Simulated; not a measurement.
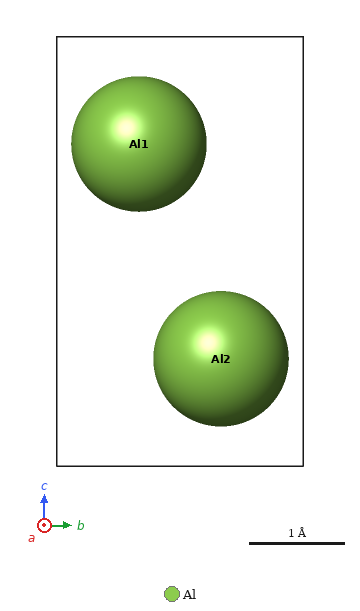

The input geometry (spheres-only view of the cell of the calculation, along the a axis; atoms are numbered from 1 in the order of the input). An atom can appear more than once, as a periodic image.

## Run report: Al (charge +0.5), single-point calculation

System: Al (P6₃/mmc, 2 atoms in the cell, total charge +0.5).
Method: DFT, PBEsol, plane waves, PAW, no spin polarisation.

The structure derives from a Materials Project entry. Some settings of this run were made unusual or wrong on purpose. Figures and captions count atoms from 1; the log counts them from 0 in places.

Output
```
Engine: dft, x86_64-unknown-linux-gnu
Pseudopotentials: kind: paw
Pseudopotential: Al, paw, valence charge 3, recommended cutoff 420 eV (normal), Al.paw
Functional definition: PBEsol
  exchange = pbesol_x
  correlation = pbesol_c
Crystal: 2 atoms, lattice volume = 35.066 Å³
Basis set: ecut = 420 eV, 651 PW (Γ), exchange–correlation on 48×48×64 points (8 copies of the dense FFT grid, shifted against one another)
Bands: 7, of which v1, the nominal top of the filled ones, is band 3 counted from 1 (2 counted from 0)
Symmetry: 24 space group operations
Space group: P63/mmc (ITA 194), of the structure as read, at distance tolerance 3.3e-5 Å
k-points: 488 of 8064
Non-local potential: Al, projectors of the file, l = 0: 2, l = 1: 2, l = 2: 1
PAW form: soft (Blöchl's): semilocal exchange-correlation on the pseudo side does not see the compensation charge
PAW frozen core: Al, regenerated for the run's functional, and the local potential with it (the file was generated under x = pbe(κ = 0.804, μ = 0.2195149727645171), c = pbe(β = 0.06672455060314922))
PAW one-centre angular grid: Al, 110 points (default); XC on 64 Gauss nodes
Initial density: superposition of atomic densities (neutral atoms scaled as one to the charged cell's electrons: chi_scale 0, normalization atom), corrected by the library's trained network
Initial wavefunctions: pseudopotential atomic-orbital guess
Functional: x = pbesol(κ = 0.804, μ = 0.12345679012345678), c = pbesol(β = 0.046)
SCF iter   1: F=—  HF=-1052.504864 eV  |F-HF|=—  |Δ(HF+E_count)|=         —  Δρ=2.56e-3  dr2=3.05e-3  ethr=1.77e-3  ⟨swp⟩=5.1  Hψ=27592  notcnv=0
preconditioner: auto → none  [metal: Δε(μ)=0.006 eV  Ē_g=8.634 eV  σ=0.150 eV  W_gap=0.02  n_scr=2 (ndim 8)  ℏωp=14.7 eV  f_vac=0.000  D(μ)=0.84/eV (n_scr^D=2)  sad-step TF]
SCF iter   2: F=—  HF=-1052.502550 eV  |F-HF|=—  |Δ(HF+E_count)|=   2.31e-3  Δρ=1.62e-3  dr2=1.26e-3  ethr=5.54e-5  ⟨swp⟩=1.0  Hψ=7320  notcnv=0
SCF iter   3: F=—  HF=-1052.501595 eV  |F-HF|=—  |Δ(HF+E_count)|=   9.55e-4  Δρ=5.80e-5  dr2=1.48e-6  ethr=2.29e-5  ⟨swp⟩=2.0  Hψ=4566  notcnv=0
SCF iter   4: F=—  HF=-1052.501605 eV  |F-HF|=—  |Δ(HF+E_count)|=   9.80e-6  Δρ=6.94e-6  dr2=1.07e-8  ethr=2.68e-8  ⟨swp⟩=2.4  Hψ=4668  notcnv=0
iter 5 did not close the SCF: its close was put off for the readings that it lacked (scf_convergence_deferred on its scf_iter line)
SCF iter   5: F=-1052.501605 eV  HF=-1052.501605 eV  |F-HF|=3.80e-11  |Δ(HF+E_count)|=   5.32e-9  Δρ=7.18e-7  dr2=9.97e-11  ethr=1.94e-10  ⟨swp⟩=1.1  Hψ=3341  notcnv=0
SCF iter   6: F=-1052.501605 eV  HF=-1052.501605 eV  |F-HF|=2.27e-13  |Δ(HF+E_count)|=  5.00e-11  Δρ=3.04e-8  dr2=1.93e-13  ethr=1.81e-12  ⟨swp⟩=1.9  Hψ=11665  notcnv=0
SCF 1 converged in 6 iterations: F = -1052.501605 eV  dr2 = 1.93e-13
  greatest PAW one-centre occupation: 0.435 electrons in one spin orbital (limit 2), on the Al atom at site 1 (counted from 0), in its partial waves of l = 0
SCF converged after 6 iterations
Free energy (F): -1052.501605 eV
Harris-Foulkes:  -1052.501605 eV  (|F-HF|=2.27e-13)
Internal energy: -1052.492122 eV  (E = F + TS)
E sigma→0 (E₀):  -1052.496864 eV
Entropy (-TS):   -0.009483 eV (-4.741 meV/atom)
Fermi energy:    6.868033 eV
--- Per-component energies (eV) ---
  E_band       = 15.803201
  E_kinetic    = 38.043080
  E_local      = 15.906360  (includes V_loc(G=0)·N_el)
  E_nonlocal   = 19.262200
  E_hartree    = 0.197280
  E_xc         = -73.356093
  E_vxc        = -51.301679  (∫ρ·V_xc dr)
  E_paw        = -908.621856  (= ΣΔE_a)
  E_vpaw       = -6.501315  (= ΣTr[D̂ρ^β])
  E_aug_tail   = -0.000004  (compensation charges beyond the density's cutoff)
  E_ewald      = -143.961367
  E_core_change = 0.038278  (= ΣΔE_core)
  E_smearing   = -0.009483  (= −TS)
  E_closure    = 0.000000  (closes the sum)
  E_deformation_potential = 7.105291  (in the stress; not in F)
  Σ components = -1052.501605   (vs F -1052.501605, Δ=0.00e0)
--- Forces (eV/Å), atoms counted from 1 ---
  atom   1  Al     0.00000000     0.00000000     0.00000000
  atom   2  Al     0.00000000    -0.00000000    -0.00000000
  max |Σ_I F_I| component: 9.25e-18 eV/Å
--- Stress (GPa, compression-positive) ---
        4.017763       0.000000       0.000000
       -0.000000       4.017763       0.000000
        0.000000       0.000000       8.873870
  P = ⅓ Tr σ = 5.6365 GPa (56.365 kbar)
--- Band table (eV; the first three rows and the last of 488) ---
  k-point 0: bands = ["-3.2228", "3.5624", "4.1407", "16.2944", "16.2944", "17.1347", "17.1347"]
  k-point 1: bands = ["-3.1860", "2.8546", "4.9128", "16.3244", "16.3244", "17.1681", "17.1681"]
  k-point 2: bands = ["-3.0754", "1.9852", "5.9753", "16.4147", "16.4147", "17.2683", "17.2683"]
  k-point 487: bands = ["5.0516", "5.0516", "5.9696", "5.9696", "6.0380", "6.0380", "18.1291"]
```

The run was set up as follows.

Input file
```yaml
crystal:
  lattice:
    - [2.9925736898, 0.0, 0.0]
    - [-1.4962868449, 2.591644838, 0.0]
    - [0.0, 0.0, 4.5213833727]
  atoms:
    - { symbol: Al, position: [0.6666666667, 0.3333333333, 0.75] }
    - { symbol: Al, position: [0.3333333333, 0.6666666667, 0.25] }
basis:
  ecutwfc: 420
kpoints:
  mp_grid: { grid: [24, 24, 14] }
hamiltonian:
  xc: pbesol
scf:
  occupations: { method: gaussian, width: 0.15 }
  max_iter: 100
output:
  forces: true
  eigenvalues: true
  stress: true
total_charge: 0.5
```

Run as:
```bash
dft run input.yaml --threads 2 --pin off --max-ram 5120MiB --backend cpu --events-out ev --progress --plain --runs-dir out
```

Outcome

| quantity | value |
| --- | --- |
| outcome | converged |
| space group (tolerance 0.01 Å) | P6₃/mmc (194) |
| electrons treated | 5.500 |
| free energy | −1052.5016 eV |
| Fermi energy | 6.868 eV |
| gap on the k-point mesh | none (metallic) |
| pressure | 5.64 GPa |
| largest force (length of the vector) | under 0.001 eV/Å |
| hardware | 2 threads of AMD EPYC (Zen 3), 189 GiB of memory available, shared host |
| wall time | 6.9 s (CPU time 13 s) |
| peak memory | 0.43 GiB |

What went wrong

A setting was made wrong on purpose: a charge that the system can't hold (`total_charge`). So large a charge makes the cell unphysical, and its energy depends on the uniform background. The program still converged; that alone doesn't make its numbers results for the intended system. The cell is charged and computed with a neutralising background, so its energy and pressure depend on the cell and aren't those of a real crystal.
